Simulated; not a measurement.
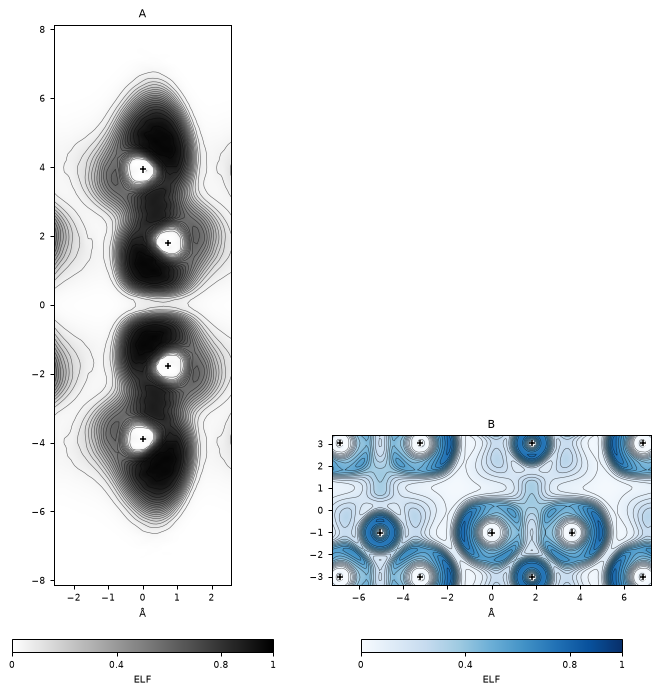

The ELF of 2 systems, each on a plane through atoms (crosses mark nuclei in the plane).

Method: DFT PBE+D3(BJ), scalar-relativistic, plane waves, PAW.

System 1: Te2Mo, the (110) plane of the conventional cell. Space group P6₃/mmc; a cell that goes back to a database of computed crystals (as listed there, or changed since), not necessarily the ambient phase; computed without spin polarisation.

```
Te Mo
1.0
     3.49697    0.00000    0.00000
    -1.74849    3.02847    0.00000
     0.00000    0.00000   13.70230
Te Mo
4 2
Direct
  0.33333 0.66667 0.11736
  0.66667 0.33333 0.61743
  0.66667 0.33333 0.88264
  0.33333 0.66667 0.38257
  0.33333 0.66667 0.75003
  0.66667 0.33333 0.24997
```

System 2: P (slab), the (100) plane of the calculation cell, a cut from vacuum to vacuum. 

Which map belongs to which system?

Panel A is system 2, P: the plane holds P. P–P (2.25 Å): the ELF peaks at about 0.90 between the atoms: localised, covalent bonding. Panel B is system 1, Te2Mo: the plane holds Te and Mo. Te–Mo (2.72 Å): the ELF is about 0.55 at the midpoint.

Wall times: PBE+D3(BJ) cell relaxation (6 atoms), 12 s; PBE+D3(BJ) relaxation (8 atoms), 6 min. They ran on one thread of Intel Xeon 6975P-C (Granite Rapids). This isn't a like-for-like benchmark. The hosts were shared with other jobs. The program was a development build.
